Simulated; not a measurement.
## Band-structure calculation of In$_{2}$O$_{3}$ (part 2 of 2)

In$_{2}$O$_{3}$ (10 atoms in the cell); DFT, HSE06, plane waves, PAW, no spin polarisation; cutoff 420 eV, 4×4×4 k-mesh, fixed occupations. The structure derives from a Materials Project entry. The geometry comes from this level: r2SCAN (a point of a series of strains). It belongs to a series of runs on one base structure; here: hydrostatic strain -3.0%.

Geometry of the input (Å; fractional positions):
```
2.6713  1.5423  4.7079
-2.6713  1.5423  4.7079
0.0000  -3.0845  4.7079
In 0.6417  0.6417  0.6417
In 0.8583  0.8583  0.8583
In 0.3583  0.3583  0.3583
In 0.1417  0.1417  0.1417
O  0.0451  0.7500  0.4549
O  0.7500  0.4549  0.0451
O  0.4549  0.0451  0.7500
O  0.9549  0.2500  0.5451
O  0.5451  0.9549  0.2500
O  0.2500  0.5451  0.9549
```

**Output, continued**
```
  k-point 0: bands = ["-10.6899", "-9.5862", "-9.5862", "-9.3208", "-9.3208", "-9.2356", "-4.3524", "-4.3524", "-4.1489", "-4.1489", "-4.0574", "-3.9297", "-3.8903", "-3.8903", "-3.8359", "-3.8359", "-3.7535", "-3.7535", "-3.5954", "-3.5847", "-3.5847", "-3.5724", "-3.2743", "-3.2743", "-2.4084", "-2.4084", "2.8456", "3.1928", "4.4485", "4.4485", "5.2523", "5.8527", "5.9463", "5.9463", "6.0479", "8.3064", "8.3064", "8.5142", "8.5528", "8.5528", "8.7945", "8.7945", "9.1917", "9.1917", "12.5374", "16.7523", "18.1351", "18.8771", "20.8908", "20.8908"]
  k-point 1: bands = ["-10.4853", "-9.5646", "-9.5455", "-9.5146", "-9.3650", "-9.2908", "-4.2989", "-4.2712", "-4.1504", "-4.1420", "-4.0545", "-3.9768", "-3.8916", "-3.8790", "-3.8623", "-3.8434", "-3.7777", "-3.7642", "-3.6583", "-3.6027", "-3.5807", "-3.3951", "-3.3273", "-3.2222", "-2.7051", "-2.5192", "3.1373", "3.2340", "3.9105", "4.9666", "5.2180", "5.8679", "6.5787", "6.7384", "6.9432", "7.0703", "7.7818", "7.8108", "8.4840", "8.5521", "8.6942", "8.7640", "8.8870", "9.0871", "14.0576", "17.5152", "17.7736", "18.2047", "19.4318", "19.9060"]
  k-point 2: bands = ["-9.9972", "-9.9972", "-9.4758", "-9.4758", "-9.4227", "-9.4227", "-4.2343", "-4.2343", "-4.0826", "-4.0826", "-4.0261", "-4.0261", "-3.9901", "-3.9901", "-3.8280", "-3.8280", "-3.7593", "-3.7593", "-3.6062", "-3.6062", "-3.5801", "-3.5801", "-3.1166", "-3.1166", "-2.8706", "-2.8706", "3.3867", "3.3867", "4.3915", "4.3915", "5.8335", "5.8335", "6.4738", "6.4738", "7.4149", "7.4149", "7.9325", "7.9325", "7.9967", "7.9967", "8.3785", "8.3785", "9.0329", "9.0329", "16.4337", "16.4337", "17.5001", "17.5001", "19.8952", "19.8952"]
  k-point 12: bands = ["-10.0122", "-10.0122", "-9.4563", "-9.4563", "-9.4563", "-9.4563", "-4.2001", "-4.2001", "-4.2001", "-4.2001", "-4.1389", "-4.1389", "-3.9149", "-3.9149", "-3.9149", "-3.9149", "-3.6196", "-3.6196", "-3.6196", "-3.6196", "-3.4659", "-3.4659", "-2.9612", "-2.9612", "-2.9612", "-2.9612", "3.5336", "3.5336", "5.2152", "5.2152", "5.7521", "5.7521", "5.7521", "5.7521", "6.7029", "6.7029", "7.7938", "7.7938", "7.7938", "7.7938", "8.9400", "8.9400", "8.9400", "8.9400", "15.7452", "15.7452", "19.2537", "19.2537", "19.6722", "19.6722"]
```

**File rho_z.tsv**
```
# z_ang	rho[e/angstrom^3]
# format = dft-planar-average/11
# lattice	2.671287511	1.542268564	4.707855298
# lattice	-2.671287511	1.542268564	4.707855298
# lattice	0.000000000	-3.084537127	4.707855298
# sites	10
# site	49	0.000000000	0.000000000	9.063145368
# site	49	0.000000000	0.000000000	12.122203472
# site	49	0.000000000	0.000000000	5.060420525
# site	49	0.000000000	0.000000000	2.001362421
# site	8	-1.882969822	-0.176862274	5.884819122
# site	8	0.788317689	1.719130837	5.884819122
# site	8	1.094652133	-1.542268563	5.884819122
# site	8	1.882969822	0.176862274	8.238746771
# site	8	-1.094652133	1.542268564	8.238746771
# site	8	-0.788317689	-1.719130837	8.238746771
0.000000	7.322834e-1
0.140709	7.361206e-1
0.281417	7.476209e-1
0.422126	7.643211e-1
0.562835	7.791153e-1
0.703543	7.843957e-1
0.844252	7.780607e-1
0.984960	7.636379e-1
1.125669	7.465247e-1
1.266378	7.324463e-1
1.407086	7.269168e-1
1.547795	7.324463e-1
1.688504	7.465247e-1
1.829212	7.636379e-1
1.969921	7.780607e-1
2.110629	7.843957e-1
2.251338	7.791153e-1
2.392047	7.643211e-1
2.532755	7.476209e-1
2.673464	7.361206e-1
2.814173	7.322834e-1
2.954881	7.361206e-1
3.095590	7.476209e-1
3.236299	7.643211e-1
3.377007	7.791153e-1
3.517716	7.843957e-1
3.658424	7.780607e-1
3.799133	7.636379e-1
3.939842	7.465247e-1
4.080550	7.324463e-1
4.221259	7.269168e-1
4.361968	7.324463e-1
4.502676	7.465247e-1
4.643385	7.636379e-1
4.784094	7.780607e-1
4.924802	7.843957e-1
5.065511	7.791153e-1
5.206219	7.643211e-1
5.346928	7.476209e-1
5.487637	7.361206e-1
```

**File v_z.tsv**
```
# z_ang	v_es[eV]	v_tot[eV]
# format = dft-planar-average/11
# xc	hse06
# density_cutoff_ev	1680
# datasets	In=:simpson_from_first_knot:soft:fock:shift=0	O=:simpson_from_first_knot:soft:fock:shift=0
# lattice	2.671287511	1.542268564	4.707855298
# lattice	-2.671287511	1.542268564	4.707855298
# lattice	0.000000000	-3.084537127	4.707855298
# sites	10
# site	49	0.000000000	0.000000000	9.063145368
# site	49	0.000000000	0.000000000	12.122203472
# site	49	0.000000000	0.000000000	5.060420525
# site	49	0.000000000	0.000000000	2.001362421
# site	8	-1.882969822	-0.176862274	5.884819122
# site	8	0.788317689	1.719130837	5.884819122
# site	8	1.094652133	-1.542268563	5.884819122
# site	8	1.882969822	0.176862274	8.238746771
# site	8	-1.094652133	1.542268564	8.238746771
# site	8	-0.788317689	-1.719130837	8.238746771
0.000000	4.846400e0	-4.692412e0
0.140709	4.983478e0	-4.551323e0
0.281417	5.355574e0	-4.173676e0
0.422126	5.891105e0	-3.630517e0
0.562835	6.324668e0	-3.174783e0
0.703543	6.377278e0	-3.091320e0
0.844252	6.159021e0	-3.286652e0
0.984960	5.892504e0	-3.542032e0
1.125669	5.581355e0	-3.862043e0
1.266378	5.241491e0	-4.234302e0
1.407086	5.081878e0	-4.414463e0
1.547795	5.241491e0	-4.234302e0
1.688504	5.581355e0	-3.862043e0
1.829212	5.892504e0	-3.542032e0
1.969921	6.159021e0	-3.286652e0
2.110629	6.377278e0	-3.091320e0
2.251338	6.324668e0	-3.174783e0
2.392047	5.891105e0	-3.630517e0
2.532755	5.355574e0	-4.173676e0
2.673464	4.983478e0	-4.551323e0
2.814173	4.846400e0	-4.692412e0
2.954881	4.983478e0	-4.551323e0
3.095590	5.355574e0	-4.173676e0
3.236299	5.891105e0	-3.630517e0
3.377007	6.324668e0	-3.174783e0
3.517716	6.377278e0	-3.091320e0
3.658424	6.159021e0	-3.286652e0
3.799133	5.892504e0	-3.542032e0
3.939842	5.581355e0	-3.862043e0
4.080550	5.241491e0	-4.234302e0
4.221259	5.081878e0	-4.414463e0
4.361968	5.241491e0	-4.234302e0
4.502676	5.581355e0	-3.862043e0
4.643385	5.892504e0	-3.542032e0
4.784094	6.159021e0	-3.286652e0
4.924802	6.377278e0	-3.091320e0
5.065511	6.324668e0	-3.174783e0
5.206219	5.891105e0	-3.630517e0
5.346928	5.355574e0	-4.173676e0
5.487637	4.983478e0	-4.551323e0
```

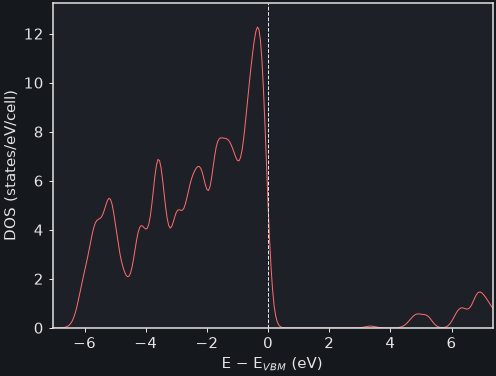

Figure 1. Density of states (the curve is built from the levels of the k mesh with Gaussians 0.4 eV wide, which also blur the band edges), with energies from the valence-band top. There is a gap of 3.35 eV on the k-point mesh. Small ripples come from the finite k-point mesh.

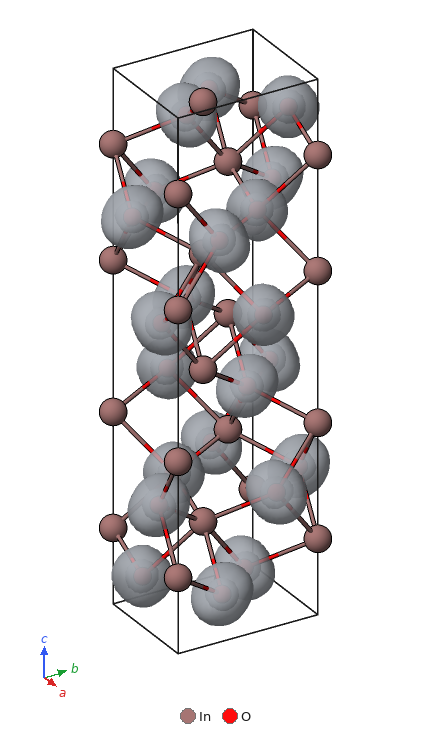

Figure 2. Isosurface of the electron localisation function at 0.75 (grey), seen slightly off an axis. Core shells and regions of very low density are left out. Sticks mark near contacts. The outline is the cell set on symmetry axes. Along the contacts the grid gives the following. In–O (2.06 Å): the ELF is about 0.15 at the midpoint. In–O (2.20 Å): the ELF is about 0.15 at the midpoint. The plotted fields are those of the smooth pseudo-waves, so they aren't physical inside the PAW spheres.

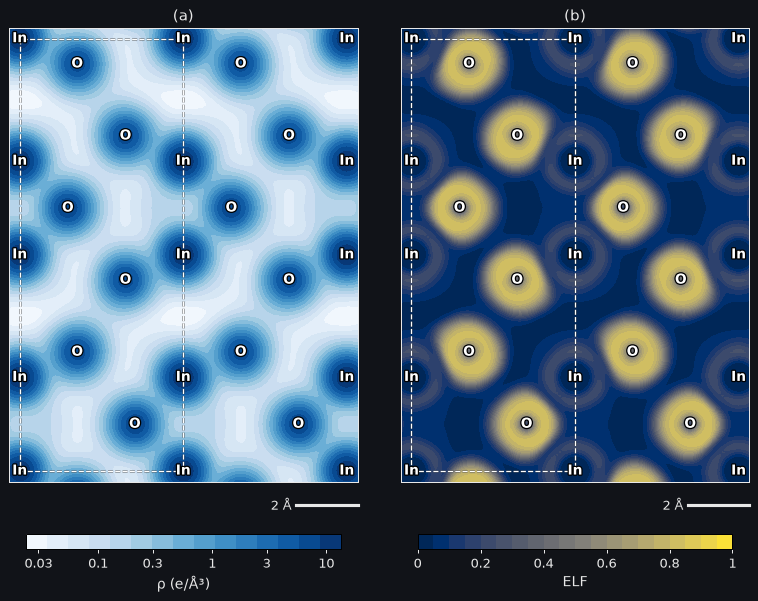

Figure 3. (a) valence electron density; (b) electron localisation function on the (100) plane of the conventional cell. The section cuts through In and O sites. In–O (2.06 Å): the density is about 0.63 e/Å³ at the midpoint; the ELF is about 0.15 at the midpoint. In–O (2.20 Å): ρ at the midpoint is about 0.47 e/Å³; the ELF is about 0.15 at the midpoint. Away from the nuclei the density in this plane falls to 0.02 e/Å³ at its lowest.

**Key numbers**

```tsv
quantity	value
outcome	converged
space group (tolerance 0.01 Å)	R-3c (167)
electrons treated	88
free energy	−25810.4378 eV
Fermi energy	9.192 eV
gap on the k-point mesh	3.35 eV
pressure	18.83 GPa
largest force (length of the vector)	0.039 eV/Å
wall time	65 s (CPU time 91 s)
peak memory	2.6 GiB
```

**Notes**

The program warns: the exchange loop's threshold is looser than advised for the stress; the SCF threshold is looser than advised for the printed stress. The cell is under a pressure of 18.8 GPa at this level, so it is not at its volume of zero pressure.

Hardware: one NVIDIA H100 GPU, with 2 threads of AMD EPYC 7R13 (Zen 3). The host was shared with other jobs. The program was a development build.
